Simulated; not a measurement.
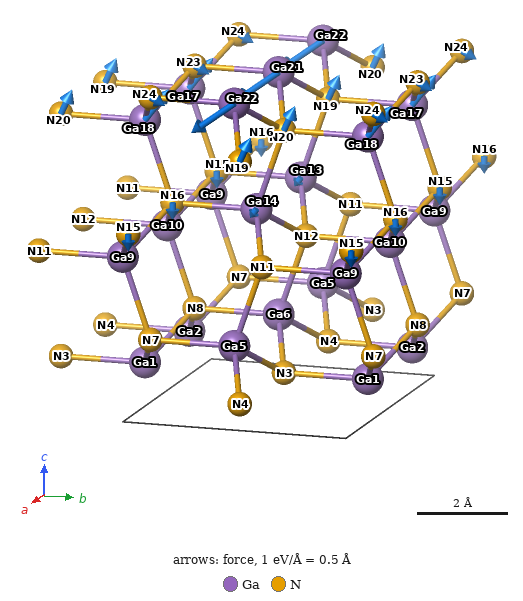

Starting geometry of a slab of composition GaN (cut from the P6_3mc phase) with the computed forces as blue arrows. The picture is a ball-and-stick view of the cell of the calculation, outlined in the plane, without the vacuum (origin shifted), seen slightly off an axis.

Case: clean slab, lower planes held. The slab is the (1 0 0) face of GaN. 12 atoms are held fixed.

Level of theory: DFT PBE+D3(BJ), scalar-relativistic, plane waves, PAW.

Input
```yaml
crystal:
  lattice:
    - [6.3931260417, 0.0, 0.0]
    - [0.0, 5.2085710379, 0.0]
    - [0.0, 0.0, 22.459377822]
  atoms:
    - { symbol: Ga, position: [0.5, 0.000811033, 0.3561986473] }
    - { symbol: Ga, position: [0.0, 0.000811033, 0.3561986473] }
    - { symbol: "N", position: [0.5, 0.624188967, 0.3561986473] }
    - { symbol: "N", position: [0.0, 0.624188967, 0.3561986473] }
    - { symbol: Ga, position: [0.75, 0.500811033, 0.3972847481] }
    - { symbol: Ga, position: [0.25, 0.500811033, 0.3972847481] }
    - { symbol: "N", position: [0.75, 0.124188967, 0.3972847481] }
    - { symbol: "N", position: [0.25, 0.124188967, 0.3972847481] }
    - { symbol: Ga, position: [0.75, 0.000811033, 0.4794569496] }
    - { symbol: Ga, position: [0.25, 0.000811033, 0.4794569496] }
    - { symbol: "N", position: [0.75, 0.624188967, 0.4794569496] }
    - { symbol: "N", position: [0.25, 0.624188967, 0.4794569496] }
    - { symbol: Ga, position: [0.0, 0.500811033, 0.5205430504] }
    - { symbol: Ga, position: [0.5, 0.500811033, 0.5205430504] }
    - { symbol: "N", position: [0.0, 0.124188967, 0.5205430504] }
    - { symbol: "N", position: [0.5, 0.124188967, 0.5205430504] }
    - { symbol: Ga, position: [0.0, 0.000811033, 0.6027152519] }
    - { symbol: Ga, position: [0.5, 0.000811033, 0.6027152519] }
    - { symbol: "N", position: [0.0, 0.624188967, 0.6027152519] }
    - { symbol: "N", position: [0.5, 0.624188967, 0.6027152519] }
    - { symbol: Ga, position: [0.25, 0.500811033, 0.6438013527] }
    - { symbol: Ga, position: [0.75, 0.500811033, 0.6438013527] }
    - { symbol: "N", position: [0.25, 0.124188967, 0.6438013527] }
    - { symbol: "N", position: [0.75, 0.124188967, 0.6438013527] }
basis:
  ecutwfc: 420
kpoints:
  mp_grid: { grid: [3, 3, 1] }
hamiltonian:
  xc: pbe
  dispersion: d3bj
scf:
  occupations: { method: gaussian, width: 0.05 }
output:
  forces: true
  eigenvalues: true
  write_density: true
  write_potential: true
  elf: true
  volumetric_format: npy
relax:
  adjacent_minimum: "off"
  f_tol: 0.03
  max_steps: 70
  constraints: [{ sites: [0, 1, 2, 3, 4, 5, 6, 7, 8, 9, 10, 11] }]
efield:
  axis: 3
  dipole_correction: true
  ramp_width: 0.04
```

Run as
```bash
dft run input.yaml --threads 4 --pin off --max-ram 10240MiB --backend cpu --events-out ev --progress --plain --runs-dir out
```

Q: Is this structure relaxed? If not, where do the atoms go?

A: It isn't relaxed: the largest force vector, on Ga atoms, is 2.50 eV/Å. The final displacements follow the starting forces only in part (cosine between the two patterns 0.80). Over 5 geometry steps the energy falls by 1.006 eV per cell of the calculation. Largest force component left free by the constraints: 2 eV/Å at the start, 0.0087 eV/Å at the end. The largest moves, 0.32 Å, are those of Ga21 and Ga22. Ga21 goes at 30° to the normal (−c side). By element the largest moves are Ga 0.32 Å, N 0.03 Å. The lattice vectors keep their values. Among the contacts that change: Ga21–N23 1.962 → 1.825 Å, N15–Ga17 1.954 → 2.050 Å, Ga13–N19 1.954 → 2.035 Å, Ga17–N23 1.954 → 1.898 Å. Among the angles between lasting bonds that change: Ga13–N19–Ga21 109.7° → 99.5°, N19–Ga21–N23 109.2° → 118.5°, Ga17–N19–Ga21 109.2° → 115.1°.

Run time: a run of the PBE+D3(BJ) relaxation behind this (24 atoms in its input) needed 3.1 min (wall time) on 4 threads of Arm Neoverse N1, with a peak memory of 1.9 GiB. The host was shared with other jobs. The program was a development build.
